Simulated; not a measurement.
System: GePd2.

Space group P-62m. The cell comes from a database of computed structures, not from a measurement.

```cif
data_structure
_symmetry_space_group_name_H-M 'P 1'
_symmetry_Int_Tables_number 1
_cell_length_a 6.6931
_cell_length_b 6.6931
_cell_length_c 3.4979
_cell_angle_alpha 90.000
_cell_angle_beta 90.000
_cell_angle_gamma 120.000
_cell_volume 135.71
loop_
_atom_site_label
_atom_site_type_symbol
_atom_site_fract_x
_atom_site_fract_y
_atom_site_fract_z
_atom_site_occupancy
Ge1 Ge 0.66667 0.33333 0.00000 1
Ge2 Ge 0.33333 0.66667 0.00000 1
Ge3 Ge 0.00000 0.00000 0.50000 1
Pd1 Pd 0.60638 0.00000 0.50000 1
Pd2 Pd 0.39362 0.39362 0.50000 1
Pd3 Pd 0.00000 0.60638 0.50000 1
Pd4 Pd 0.00000 0.26660 0.00000 1
Pd5 Pd 0.73340 0.73340 0.00000 1
Pd6 Pd 0.26660 0.00000 0.00000 1
```

Method: DFT r2SCAN, scalar-relativistic, plane waves, PAW.

Q: Which states lie at the band edges, or at the Fermi level if it is a metal?

A: The calculation finds no gap at the Fermi level.
The states at the Fermi level: Ge 4p (45 %) and Pd 4d (45 %) by Löwdin projection on a minimal orbital set; in space Pd about 80 % and Ge about 20 %. The two measures disagree here: the projection uses a minimal set of atomic orbitals, while the spatial cells share out diffuse density by volume.

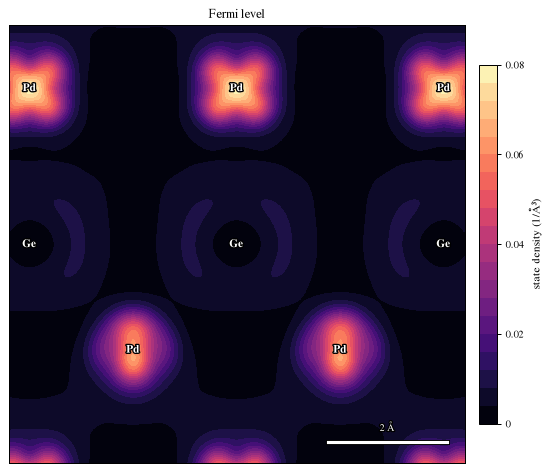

Computed densities of these states (window −0.25 to +0.25 eV about the Fermi level) on the (11̄0) plane of the conventional cell.

Core electrons are frozen (PAW), so the fields are smoothed inside the atomic spheres.

Of two timed runs behind this (inputs of 9 atoms), the shorter took 2.5 min of wall time and the longer 3.1 min, on 2 threads of Arm Neoverse N1. Launch command: `dft run input.yaml --threads 2 --pin off --max-ram 4096MiB --backend cpu --events-out ev --progress --plain --runs-dir out`. The hosts were shared with other jobs. The program was a development build.
